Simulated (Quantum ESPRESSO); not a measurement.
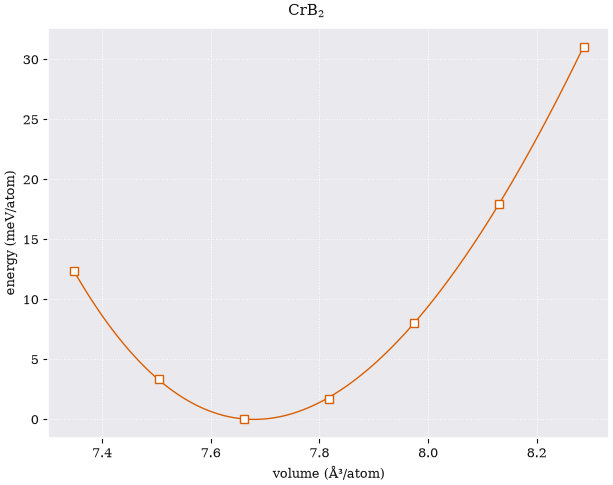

The plot gives the computed energy against volume for CrB₂, space group P6/mmm (No. 191).

Cell as given: a = 2.970 Å, b = 2.970 Å, c = 3.070 Å, α = 90.00°, β = 90.00°, γ = 120.00°; 3 atoms.

How it was computed, with Quantum ESPRESSO 7.5: plane-wave DFT, collinear spins; energies at scaled volumes of the given cell, shape and fractions fixed, counted from the fit's minimum, third-order Birch-Murnaghan fit. Level: PBE, collinear spin.

| setting | value |
| --- | --- |
| k mesh | 10×10×9 |
| occupations | Fermi–Dirac |
| smearing width | 0.05 eV |
| potentials | SSSP 1.3 efficiency PBE |
| wave cutoff | 748.3 eV |
| density cutoff | 5987 eV |

This calculation gives: equilibrium volume 7.68 Å³/atom and bulk modulus 249 GPa.

Now Cr is replaced by Gd on all its sites, which gives GdB₂ in the same structure. The second calculation uses k mesh 9×9×7. Predict the effect.

The equilibrium volume rises from 7.68 to 12.41 Å³/atom (+62 %) and the bulk modulus falls from 249 to 148 GPa (−41 %).

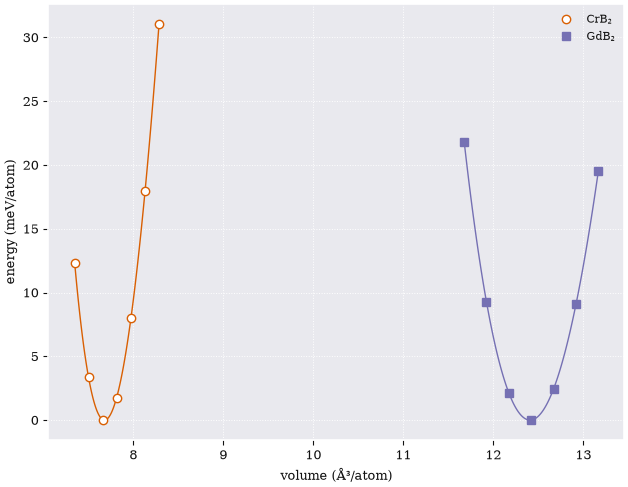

The two results together.

For both, limits of the calculation: the atomic fractions, and in a volume scan the shape, are frozen while scaling, which makes layered, chain and framework solids too stiff.

V0 and the bulk modulus come from third-order Birch–Murnaghan fits.

Run times: of two timed runs behind this (PBE equation of state; inputs of 3 atoms), the shorter took 8 min of wall time and the longer 14 min, on one thread of Arm Neoverse V1. Launch command: `OMP_NUM_THREADS=1 pw.x -in pw.in > pw.out`. The hosts were shared with other jobs.
